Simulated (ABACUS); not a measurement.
## Geometry relaxation, with input and output: AlN (part 1 of 4)

AlN (4 atoms in the cell), computed with Kohn-Sham DFT of a periodic cell, PBE, PseudoDojo NC SR 0.5 PBE stringent, no spin polarisation (ABACUS 3.10.1).

The structure derives from an entry of the Crystallography Open Database.

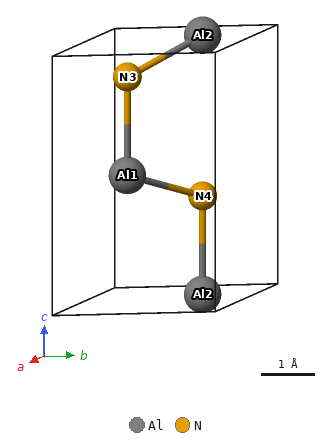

Fig. 1: The structure as given in the input (ball-and-stick view of the cell of the calculation, seen slightly off an axis; atoms are numbered from 1 in the order of the input).

**Input file**
```
INPUT_PARAMETERS
suffix              AlN
calculation         cell-relax
basis_type          lcao
pseudo_dir          ./
orbital_dir         ./
symmetry            1
dft_functional      pbe
ecutwfc             100
pseudo_rcut         10
nspin               1
nbands              12
ks_solver           genelpa
smearing_method     fd
smearing_sigma      0.00367493
scf_thr             1e-07
scf_nmax            100
mixing_type         broyden
mixing_beta         0.7
cal_force           1
cal_stress          1
out_mul             1
relax_nmax          60
force_thr_ev        0.005
relax_method        cg
out_stru            1
stress_thr          1
```

**File STRU**
```
ATOMIC_SPECIES
Al 26.9815 Al.upf
N 14.0070 N.upf

NUMERICAL_ORBITAL
Al_confined-atom_8au_2s2p1d.orb
N_confined-atom_6au_2s2p1d.orb

LATTICE_CONSTANT
5.8827174260

LATTICE_VECTORS
1.0000000000 0.0000000000 0.0000000000
-0.5000000000 0.8660254038 0.0000000000
0.0000000000 0.0000000000 1.6000642467

ATOMIC_POSITIONS
Cartesian

Al
0.0
2
0.5000000000 0.2886751346 0.8000321234 1 1 1
0.0000000000 0.5773502692 0.0000000000 1 1 1

N
0.0
2
0.5000000000 0.2886751346 1.4080565371 1 1 1
0.0000000000 0.5773502692 0.6080244137 1 1 1
```

**File KPT**
```
K_POINTS
0
Gamma
9 9 6 0 0 0
```

Launch command:
```bash
OMP_NUM_THREADS=1 mpirun -np 4 abacus > log
```

**What the program printed**
```
ABACUS v3.10.1

               Atomic-orbital Based Ab-initio Computation at UStc

 ------------------------------------------------------------------------------------

 READING GENERAL INFORMATION
                           global_out_dir = OUT.AlN/
                           global_in_card = INPUT
                               pseudo_dir = ./
                              orbital_dir = ./
                                    DSIZE = 4
                                    GSIZE = 1

 READING UNITCELL INFORMATION
                                    ntype = 2
                  lattice constant (Bohr) = 5.88272
              lattice constant (Angstrom) = 3.113

 READING ATOM TYPE 1
                               atom label = Al
                      L=0, number of zeta = 2
                      L=1, number of zeta = 2
                      L=2, number of zeta = 1
             number of atom for this type = 2

 READING ATOM TYPE 2
                               atom label = N
                      L=0, number of zeta = 2
                      L=1, number of zeta = 2
                      L=2, number of zeta = 1
             number of atom for this type = 2

                        TOTAL ATOM NUMBER = 4
CARTESIAN COORDINATES ( UNIT =       5.882717426000 Bohr ).
    atom                   x                   y                   z     mag                  vx                  vy                  vz
tauc_Al1            0.5000000000        0.2886751346        0.8000321234  0.0000        0.0000000000        0.0000000000        0.0000000000
tauc_Al2            0.0000000000        0.5773502692        0.0000000000  0.0000        0.0000000000        0.0000000000        0.0000000000
tauc_N1            0.5000000000        0.2886751346        1.4080565371  0.0000        0.0000000000        0.0000000000        0.0000000000
tauc_N2            0.0000000000        0.5773502692        0.6080244137  0.0000        0.0000000000        0.0000000000        0.0000000000

                          Volume (Bohr^3) = 282.099
                             Volume (A^3) = 41.8028

 Lattice vectors: (Cartesian coordinate: in unit of a_0)
                   +1                  +0                  +0
                 -0.5           +0.866025                  +0
                   +0                  +0            +1.60006
 Reciprocal vectors: (Cartesian coordinate: in unit of 2 pi/a_0)
                   +1            +0.57735                  -0
                   -0             +1.1547                  -0
                   +0                  -0           +0.624975
 The esolver type has been set to : ksdft_lcao

                PAO radial cut off (Bohr) = 10

 Read in pseudopotential file is Al.upf
                     pseudopotential type = NC
          exchange-correlation functional = PBE
                 nonlocal core correction = 1
                        valence electrons = 3
                                     lmax = 2
                           number of zeta = 2
                     number of projectors = 6
                           L of projector = 0
                           L of projector = 0
                           L of projector = 1
                           L of projector = 1
                           L of projector = 2
                           L of projector = 2
                PAO radial cut off (Bohr) = 10

 Read in pseudopotential file is N.upf
                     pseudopotential type = NC
          exchange-correlation functional = PBE
                 nonlocal core correction = 1
                        valence electrons = 5
                                     lmax = 1
                           number of zeta = 2
                     number of projectors = 4
                           L of projector = 0
                           L of projector = 0
                           L of projector = 1
                           L of projector = 1
     initial pseudo atomic orbital number = 16

 SETUP THE ELECTRONS NUMBER
            electron number of element Al = 3
      total electron number of element Al = 6
             electron number of element N = 5
       total electron number of element N = 10
            AUTOSET number of electrons:  = 16
                           occupied bands = 8
                                   NLOCAL = 52
                                   NBANDS = 12
                                   NBANDS = 12
                                   NLOCAL = 52

 SETUP THE PLANE WAVE BASIS
 energy cutoff for charge/potential (unit:Ry) = 400
            fft grid for charge/potential = [ 40, 40, 60 ]
                        fft grid division = [ 5, 5, 3 ]
        big fft grid for charge/potential = [ 8, 8, 20 ]
                                     nbxx = 320
                                     nrxx = 24000

 SETUP PLANE WAVES FOR CHARGE/POTENTIAL
                    number of plane waves = 38177
                         number of sticks = 955

 PARALLEL PW FOR CHARGE/POTENTIAL
     PROC   COLUMNS(POT)             PW
        1            239           9547
        2            239           9545
        3            239           9545
        4            238           9540
 --------------- sum -------------------
        4            955          38177
                            number of |g| = 1674
                                  max |g| = 350.624
                                  min |g| = 1.33333

----------- Double Check Mixing Parameters Begin ------------
mixing_type: broyden
mixing_beta: 0.7
mixing_gg0: 1
mixing_gg0_min: 0.1
mixing_ndim: 8
----------- Double Check Mixing Parameters End ------------

 LATTICE VECTORS: (CARTESIAN COORDINATE: IN UNIT OF A0)
                   +1                  +0                  +0
                 -0.5           +0.866025                  +0
                   +0                  +0            +1.60006
                       right hand lattice = 1
                                   NORM_A = 1
                                   NORM_B = 1
                                   NORM_C = 1.60006
                           ALPHA (DEGREE) = 90
                           BETA  (DEGREE) = 90
                           GAMMA (DEGREE) = 120

 The lattice vectors have been changed (STRU_SIMPLE.cif)

(for optimal symmetric configuration:)
                             BRAVAIS TYPE = 4
                     BRAVAIS LATTICE NAME = 04. Hexagonal cell
                                    ibrav = 4
                                    IBRAV = 4
                                  BRAVAIS = HEXAGONAL CELL
                       LATTICE CONSTANT A = 1
                                C/A RATIO = 1.60006
Original cell was already a primitive cell.
                        ROTATION MATRICES = 24
              PURE POINT GROUP OPERATIONS = 6
                   SPACE GROUP OPERATIONS = 12
                                       C2 = 0
                                       C3 = 2
                                       C4 = 0
                                       C6 = 0
                                       S1 = 3
                                       S3 = 0
                                       S4 = 0
                                       S6 = 0
                              POINT GROUP = C_3v
                                       C2 = 1
                                       C3 = 2
                                       C4 = 0
                                       C6 = 2
                                       S1 = 6
                                       S3 = 0
                                       S4 = 0
                                       S6 = 0
               POINT GROUP IN SPACE GROUP = C_6v

 SETUP K-POINTS
                                    nspin = 1
                   Input type of k points = Monkhorst-Pack(Gamma)
                                   nkstot = 486
                       right hand lattice = 1
(for reciprocal lattice: )
                             BRAVAIS TYPE = 4
                     BRAVAIS LATTICE NAME = 04. Hexagonal cell
                                    ibrav = 4
                       right hand lattice = 1
(for k-lattice: )
                             BRAVAIS TYPE = 4
                     BRAVAIS LATTICE NAME = 04. Hexagonal cell
                                    ibrav = 4
                       right hand lattice = 1
                        ROTATION MATRICES = 24
                               nkstot_ibz = 48
K-POINTS REDUCTION ACCORDING TO SYMMETRY
     IBZ    DIRECT_X    DIRECT_Y    DIRECT_Z  WEIGHT  ibz2bz
       1  0.00000000  0.00000000  0.00000000  0.0021       0
       2 -0.11111111  0.11111111  0.00000000  0.0123       1
       3 -0.22222222  0.22222222  0.00000000  0.0123       2
       4 -0.33333333  0.33333333  0.00000000  0.0123       3
       5 -0.44444444  0.44444444  0.00000000  0.0123       4
       6 -0.11111111  0.22222222  0.00000000  0.0123      10
       7 -0.22222222  0.33333333  0.00000000  0.0247      11
       8 -0.33333333  0.44444444  0.00000000  0.0247      12
       9  0.44444444  0.44444444  0.00000000  0.0123      13
      10 -0.22222222  0.44444444  0.00000000  0.0123      20
      11  0.44444444  0.33333333  0.00000000  0.0247      21
      12  0.33333333  0.33333333  0.00000000  0.0041      30
      13  0.00000000  0.00000000  0.16666667  0.0041      81
      14 -0.11111111  0.11111111  0.16666667  0.0247      82
      15 -0.22222222  0.22222222  0.16666667  0.0247      83
      16 -0.33333333  0.33333333  0.16666667  0.0247      84
      17 -0.44444444  0.44444444  0.16666667  0.0247      85
      18 -0.11111111  0.22222222  0.16666667  0.0247      91
      19 -0.22222222  0.33333333  0.16666667  0.0494      92
      20 -0.33333333  0.44444444  0.16666667  0.0494      93
      21  0.44444444  0.44444444  0.16666667  0.0247      94
      22 -0.22222222  0.44444444  0.16666667  0.0247     101
      23  0.44444444  0.33333333  0.16666667  0.0494     102
      24  0.33333333  0.33333333  0.16666667  0.0082     111
      25  0.00000000  0.00000000  0.33333333  0.0041     162
      26 -0.11111111  0.11111111  0.33333333  0.0247     163
      27 -0.22222222  0.22222222  0.33333333  0.0247     164
      28 -0.33333333  0.33333333  0.33333333  0.0247     165
      29 -0.44444444  0.44444444  0.33333333  0.0247     166
      30 -0.11111111  0.22222222  0.33333333  0.0247     172
[... 18 further k points ...]

                               nkstot now = 48
[... K-POINTS DIRECT COORDINATES: 48 rows ...]

           k-point number in this process = 48
       minimum distributed K point number = 48
[... stars of the k points ...]

[... K-POINTS CARTESIAN COORDINATES: 48 rows ...]

[... K-POINTS DIRECT COORDINATES: 48 rows ...]

 SETUP PLANE WAVES FOR WAVE FUNCTIONS
     energy cutoff for wavefunc (unit:Ry) = 100
              fft grid for wave functions = [ 40, 40, 60 ]
                    number of plane waves = 6375
                         number of sticks = 295

 PARALLEL PW FOR WAVE FUNCTIONS
     PROC   COLUMNS(POT)             PW
        1             73           1593
        2             74           1594
        3             74           1594
        4             74           1594
 --------------- sum -------------------
        4            295           6375

 SET NONLOCAL PSEUDOPOTENTIAL PROJECTORS
 SET NONLOCAL PSEUDOPOTENTIAL PROJECTORS
 max number of nonlocal projetors among all species is 6

 -------------------------------------------
 STEP OF RELAXATION : 1
 -------------------------------------------

 SETUP SEARCHING RADIUS FOR PROGRAM TO SEARCH ADJACENT ATOMS
                  longest orb rcut (Bohr) = 8
   longest nonlocal projector rcut (Bohr) = 1.78
                     search radius (Bohr) = 19.6
              searching radius is (Bohr)) = 19.6
         searching radius unit is (Bohr)) = 5.88
                         PeriodicBoundary = 1
                        Radius(unit:lat0) = 3.33
                                   glayer = [ 5, 5, 4 ]
                             glayer_minus = [ 4, 4, 3 ]

Find the coordinate range of the input atom(unit:lat0).
                                  min_tau = [ -6, -3.18, -4.8 ]
                                  max_tau = [ 6.5, 4.04, 6.21 ]
                                BoxNumber = [ 9, 9, 7 ]

 SETUP EXTENDED REAL SPACE GRID FOR GRID INTEGRATION
                          real space grid = [ 40, 40, 60 ]
                 big cell numbers in grid = [ 8, 8, 20 ]
             meshcell numbers in big cell = [ 5, 5, 3 ]
                        extended fft grid = [ 13, 13, 17 ]
                dimension of extened grid = [ 35, 35, 55 ]
                            UnitCellTotal = 75
              Atom number in sub-FFT-grid = 4
    Local orbitals number in sub-FFT-grid = 52
                                ParaV.nnr = 36322
                                 init_chg = atomic

 LCAO ALGORITHM --------------- ION=   1  ELEC=   1--------------------------------

 Density error is 0.285166383741
----------------------------------------------------------
     Energy           Rydberg                 eV
----------------------------------------------------------
 E_KohnSham     -50.6755521083       -689.4762579689
 E_Harris       -45.9292172781       -624.8990596617
 E_Fermi        0.5537205281         7.5337542817
----------------------------------------------------------

 LCAO ALGORITHM --------------- ION=   1  ELEC=   2--------------------------------

 Density error is 0.163527101486
----------------------------------------------------------
     Energy           Rydberg                 eV
----------------------------------------------------------
 E_KohnSham     -51.0422236899       -694.4650807734
 E_Harris       -54.6122993346       -743.0384518323
 E_Fermi        0.7724964512         10.5103534212
----------------------------------------------------------

 LCAO ALGORITHM --------------- ION=   1  ELEC=   3--------------------------------

 Density error is 0.0347076886417
----------------------------------------------------------
     Energy           Rydberg                 eV
----------------------------------------------------------
 E_KohnSham     -51.1203474547       -695.5280091235
 E_Harris       -51.3002786121       -697.9760981125
 E_Fermi        0.6200260110         8.4358866572
----------------------------------------------------------

 LCAO ALGORITHM --------------- ION=   1  ELEC=   4--------------------------------

 Density error is 0.00437280107439
----------------------------------------------------------
     Energy           Rydberg                 eV
----------------------------------------------------------
 E_KohnSham     -51.1210812045       -695.5379923015
 E_Harris       -51.1144768671       -695.4481356815
 E_Fermi        0.6226149612         8.4711111323
----------------------------------------------------------

 LCAO ALGORITHM --------------- ION=   1  ELEC=   5--------------------------------

 Density error is 0.000854355608417
----------------------------------------------------------
     Energy           Rydberg                 eV
----------------------------------------------------------
 E_KohnSham     -51.1210842380       -695.5380335752
 E_Harris       -51.1201188990       -695.5248994639
 E_Fermi        0.6222275608         8.4658402795
----------------------------------------------------------

 LCAO ALGORITHM --------------- ION=   1  ELEC=   6--------------------------------

 Density error is 0.000100478757622
----------------------------------------------------------
     Energy           Rydberg                 eV
----------------------------------------------------------
 E_KohnSham     -51.1210843970       -695.5380357380
 E_Harris       -51.1207715548       -695.5337793009
 E_Fermi        0.6222014382         8.4654848638
----------------------------------------------------------

 LCAO ALGORITHM --------------- ION=   1  ELEC=   7--------------------------------

 Density error is 2.24507555269e-05
----------------------------------------------------------
     Energy           Rydberg                 eV
----------------------------------------------------------
 E_KohnSham     -51.1210843961       -695.5380357259
 E_Harris       -51.1212232982       -695.5399255852
 E_Fermi        0.6222176617         8.4657055951
----------------------------------------------------------

 LCAO ALGORITHM --------------- ION=   1  ELEC=   8--------------------------------

 Density error is 1.19394507009e-06
```
